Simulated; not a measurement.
Single-point calculation, with input and output: Na (part 2 of 2)

Continued. System: Na (64 atoms in the cell). Method: DFT PBE, scalar-relativistic, plane waves, PAW, no spin polarisation; cutoff 420 eV, 2×2×2 k-mesh, Gaussian smearing of 0.1 eV. The structure derives from a Materials Project entry. It belongs to a series of runs on one base structure; here: the perfect crystal in a cell of 64 atoms.

### What the program printed, continued
```
  k-point 0: bands = ["-51.2417", "-51.2407", "-51.2407", "-51.2407", "-51.2407", "-51.2407", "-51.2407", "-51.2407", "-51.2407", "-51.2407", ... 142 levels left out ..., "-23.1606", "-23.1606", "-23.1606", "-23.1606", "-23.1606", "-23.1606", "-23.1606", "-23.1606", "-23.1606", "-23.1606", "-23.1606", "-23.1606", "-23.1606", "-23.1606", "-23.1606", "-23.1606", "-23.1606", "-23.1586", "-23.1586", "-23.1586", "-23.1586", "-23.1586", "-23.1586", "-23.1586", "-23.1586", "-23.1586", "-23.1586", "-23.1586", "-23.1586",
      "-23.1581", "-23.1581", "-23.1581", "-23.1581", "-23.1581", "-23.1581", "-23.1581", "-23.1581", "-23.1581", "-23.1581", "-23.1581", "-23.1581", "-23.1577", "-23.1577", "-23.1577", "-23.1577", "-23.1577", "-23.1577", "-23.1516", "-23.1516", "-23.1516", "-23.1516", "-23.1516", "-23.1516", "-23.1516", "-23.1516", "-23.1516", "-23.1516", "-23.1516", "-23.1516", "-23.1492", "-23.1492", "-23.1492", "-23.1492", "-23.1492", "-23.1492", "-23.1492", "-23.1492", "-23.1492", "-23.1492",
      "-23.1492", "-23.1492", "-23.1492", "-23.1492", "-23.1492", "-23.1492", "-23.1492", "-23.1492", "-23.1492", "-23.1492", "-23.1492", "-23.1492", "-23.1492", "-23.1492", "-23.1455", "-23.1455", "-23.1455", "-23.1455", "-23.1455", "-23.1455", "-23.1455", "-23.1455", "-23.1455", "-23.1455", "-23.1455", "-23.1455", "-23.1455", "-23.1455", "-23.1455", "-23.1454", "-23.1454", "-23.1454", "-23.1454", "-23.1454", "-23.1454", "-1.5279", "-0.4363", "-0.4363", "-0.4363", "-0.4363",
      "-0.4363", "-0.4363", "-0.4363", "-0.4363", "-0.4363", "-0.4363", "-0.4363", "-0.4363", "0.6336", "0.6336", "0.6336", "0.6336", "0.6336", "0.6336", "1.6796", "1.6796", "1.6796", "1.6796", "1.6796", "1.6796", "1.6796", "1.6796", "1.6796", "1.6796", "1.6796", "1.6796", "1.6796", "1.6796", "1.6796", "1.6796", "1.6796", "1.6796", "1.6796", "1.6796", "1.6796", "1.6796", "1.6796", "1.6796", "2.5094", "2.5094",
      "2.5094", "2.5094", "2.5094", "2.5094", "2.9760", "2.9760", "2.9760", "2.9760", "2.9760", "2.9760", "3.4887", "3.4887", "3.4887", "3.4887", "3.4887", "3.4887", "3.4887", "3.4887", "3.4887", "3.4887", "3.4887", "3.4887", "4.0199", "4.0199", "4.0199", "4.0199", "4.0199", "4.0199", "4.0199", "4.0199", "4.0199", "4.0199", "4.0199", "4.0199", "4.4704", "4.4704", "4.4704", "4.4704", "4.4704", "4.4704",
      "5.4615", "5.4615", "5.4615", "5.4615", "5.4615", "5.4615", "5.4615", "5.4615", "5.4615", "5.4615", "5.4615"]
  k-point 1: bands = ["-51.2414", "-51.2414", "-51.2409", "-51.2409", "-51.2409", "-51.2409", "-51.2404", "-51.2404", "-51.2404", "-51.2404", ... 142 levels left out ..., "-23.1604", "-23.1604", "-23.1598", "-23.1598", "-23.1596", "-23.1596", "-23.1596", "-23.1596", "-23.1590", "-23.1590", "-23.1590", "-23.1590", "-23.1589", "-23.1589", "-23.1589", "-23.1589", "-23.1587", "-23.1587", "-23.1587", "-23.1587", "-23.1587", "-23.1587", "-23.1587", "-23.1587", "-23.1565", "-23.1565", "-23.1565", "-23.1565", "-23.1559",
      "-23.1559", "-23.1545", "-23.1545", "-23.1545", "-23.1545", "-23.1545", "-23.1545", "-23.1545", "-23.1545", "-23.1537", "-23.1537", "-23.1537", "-23.1537", "-23.1535", "-23.1535", "-23.1535", "-23.1535", "-23.1522", "-23.1522", "-23.1522", "-23.1522", "-23.1522", "-23.1522", "-23.1522", "-23.1522", "-23.1520", "-23.1520", "-23.1520", "-23.1520", "-23.1508", "-23.1508", "-23.1503", "-23.1503", "-23.1503", "-23.1503", "-23.1497", "-23.1497", "-23.1497", "-23.1497", "-23.1497",
      "-23.1497", "-23.1497", "-23.1497", "-23.1493", "-23.1493", "-23.1493", "-23.1493", "-23.1493", "-23.1493", "-23.1474", "-23.1474", "-23.1474", "-23.1474", "-23.1474", "-23.1474", "-23.1474", "-23.1474", "-23.1473", "-23.1473", "-23.1473", "-23.1473", "-23.1473", "-23.1473", "-23.1473", "-23.1473", "-23.1473", "-23.1473", "-23.1468", "-23.1468", "-23.1468", "-23.1468", "-23.1455", "-23.1455", "-23.1455", "-23.1455", "-1.2528", "-1.2528", "-0.7070", "-0.7070", "-0.7070",
      "-0.7070", "-0.1668", "-0.1668", "-0.1668", "-0.1668", "0.3679", "0.3679", "0.3679", "0.3679", "0.3679", "0.3679", "0.3679", "0.3679", "0.8970", "0.8970", "0.8975", "0.8975", "0.8975", "0.8975", "1.4201", "1.4201", "1.4201", "1.4201", "1.9335", "1.9335", "1.9335", "1.9335", "1.9335", "1.9335", "1.9335", "1.9335", "1.9403", "1.9403", "1.9403", "1.9403", "2.4450", "2.4450", "2.4450", "2.4450", "2.4450",
      "2.4450", "2.4450", "2.4450", "2.7537", "2.7537", "2.9399", "2.9399", "2.9399", "2.9399", "3.2426", "3.2426", "3.2426", "3.2426", "3.2434", "3.2434", "3.4483", "3.4483", "3.4483", "3.4483", "3.7196", "3.7196", "3.7196", "3.7196", "4.0463", "4.0463", "4.0463", "4.0463", "4.0463", "4.0463", "4.0463", "4.0463", "4.5301", "4.5301", "4.5301", "4.5301", "4.5301", "4.5301", "4.5301", "4.5301", "4.7177",
      "4.7177", "4.7177", "4.7177", "4.7188", "4.7188", "5.0523", "5.0523", "5.1994", "5.1994", "5.2150", "5.2150"]
  k-point 2: bands = ["-51.2411", "-51.2411", "-51.2411", "-51.2411", "-51.2411", "-51.2411", "-51.2403", "-51.2403", "-51.2403", "-51.2403", ... 142 levels left out ..., "-23.1603", "-23.1603", "-23.1579", "-23.1579", "-23.1579", "-23.1579", "-23.1579", "-23.1579", "-23.1579", "-23.1579", "-23.1579", "-23.1579", "-23.1579", "-23.1579", "-23.1579", "-23.1579", "-23.1579", "-23.1579", "-23.1579", "-23.1579", "-23.1579", "-23.1579", "-23.1579", "-23.1579", "-23.1579", "-23.1579", "-23.1527", "-23.1527", "-23.1527",
      "-23.1527", "-23.1527", "-23.1527", "-23.1527", "-23.1527", "-23.1521", "-23.1521", "-23.1521", "-23.1521", "-23.1521", "-23.1521", "-23.1505", "-23.1505", "-23.1505", "-23.1505", "-23.1505", "-23.1505", "-23.1505", "-23.1505", "-23.1505", "-23.1505", "-23.1505", "-23.1505", "-23.1498", "-23.1498", "-23.1498", "-23.1498", "-23.1498", "-23.1498", "-23.1498", "-23.1498", "-23.1498", "-23.1498", "-23.1498", "-23.1498", "-23.1498", "-23.1498", "-23.1498", "-23.1498", "-23.1494",
      "-23.1494", "-23.1494", "-23.1494", "-23.1494", "-23.1494", "-23.1494", "-23.1494", "-23.1494", "-23.1494", "-23.1494", "-23.1494", "-23.1494", "-23.1494", "-23.1494", "-23.1494", "-23.1494", "-23.1494", "-23.1494", "-23.1494", "-23.1494", "-23.1494", "-23.1494", "-23.1494", "-23.1491", "-23.1491", "-23.1491", "-23.1491", "-23.1491", "-23.1491", "-23.1491", "-23.1491", "-23.1491", "-23.1491", "-23.1491", "-23.1491", "-0.9792", "-0.9792", "-0.9792", "-0.9792", "-0.9792",
      "-0.9792", "0.1012", "0.1012", "0.1012", "0.1012", "0.1012", "0.1012", "0.1012", "0.1012", "1.1598", "1.1598", "1.1598", "1.1598", "1.1598", "1.1598", "1.1598", "1.1598", "1.1598", "1.1598", "1.1598", "1.1598", "1.1598", "1.1598", "1.1598", "1.1598", "1.1598", "1.1598", "1.1598", "1.1598", "1.1598", "1.1598", "1.1598", "1.1598", "2.9975", "2.9975", "2.9975", "2.9975", "2.9975", "2.9975", "2.9975",
      "2.9975", "2.9975", "2.9975", "2.9975", "2.9975", "3.2138", "3.2138", "3.2138", "3.2138", "3.2138", "3.2138", "3.4897", "3.4897", "3.4897", "3.4897", "3.4897", "3.4897", "3.4897", "3.4897", "3.4897", "3.4897", "3.4897", "3.4897", "3.9802", "3.9802", "3.9802", "3.9802", "3.9802", "3.9802", "3.9802", "3.9802", "3.9802", "3.9802", "3.9802", "3.9802", "3.9802", "3.9802", "3.9802", "3.9802", "4.9915",
      "4.9915", "4.9915", "4.9915", "4.9915", "4.9915", "4.9915", "4.9915", "5.2958", "5.2958", "5.2958", "5.2958"]
```

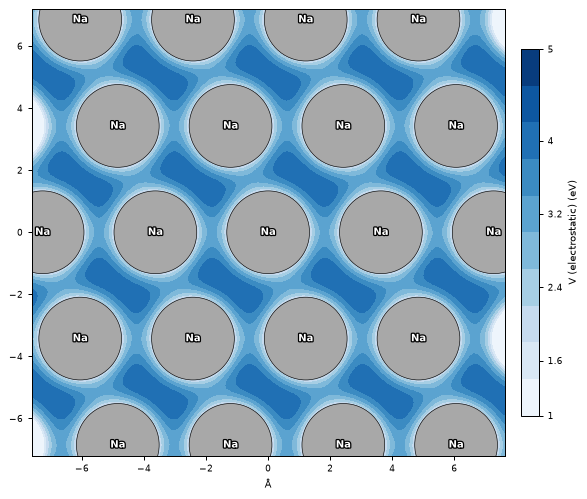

Electrostatic potential energy of an electron on the (100) plane of the calculation cell. Grey discs, where drawn, cover atomic cores. Atoms in the plane: Na. Outside the cores the potential energy rises away from the atoms and is highest about 2.2 Å from the nearest atoms; outside the discs it spans about 2 eV, and its zero is arbitrary. In a PAW calculation such maps are meaningful between the atoms, not at the nuclei.

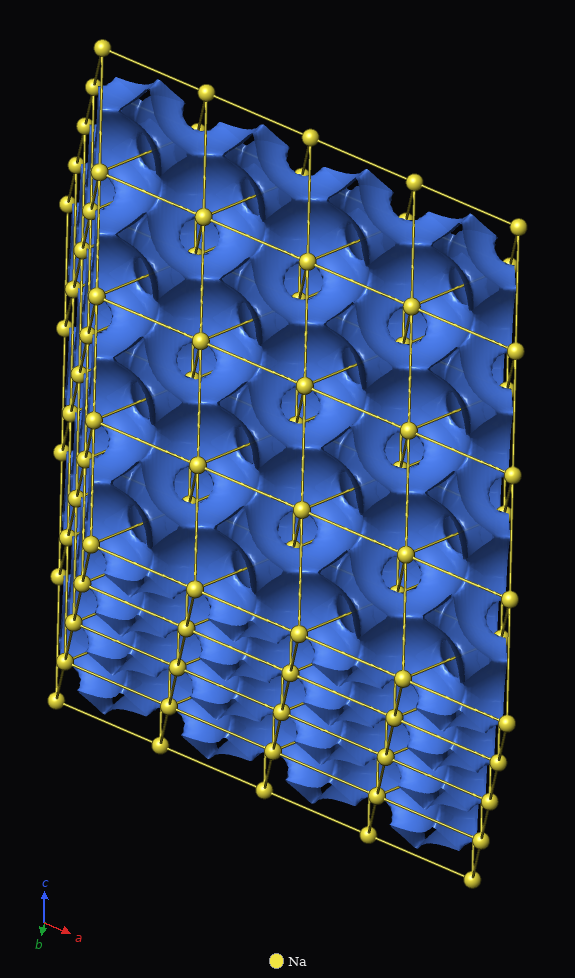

Isosurface of the electron localisation function at 0.45 (blue), seen at an oblique angle. Only the valence region is drawn (cores and ρ < 0.01 e/Å³ removed). Sticks mark near contacts. The outline is the calculation cell.

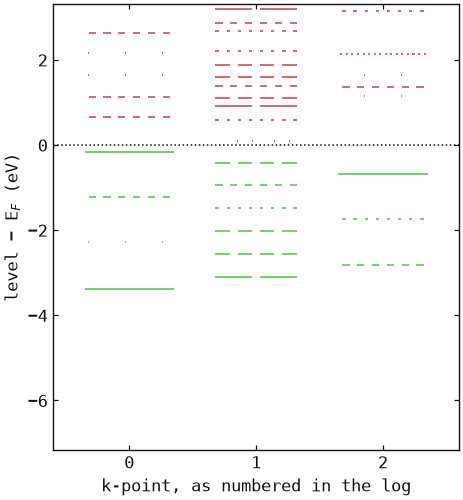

Kohn–Sham levels near the Fermi level (dotted) at the few k-points that the log prints; levels within 0.02 eV of each other stand side by side. The system is metallic on the full mesh.

### Key numbers

```tsv
quantity	value
outcome	converged
space group (tolerance 0.01 Å)	Im-3m (229)
electrons treated	576
free energy	−95130.1166 eV
Fermi energy	1.845 eV
gap on the k-point mesh	none (metallic)
pressure	0.03 GPa
largest force (length of the vector)	under 0.001 eV/Å
wall time	68 s (CPU time 7.9 min)
peak memory	8.8 GiB
```

Hardware: 8 threads of Intel Xeon at 2.1 GHz (Emerald Rapids). The host was shared, and the program was a development build.
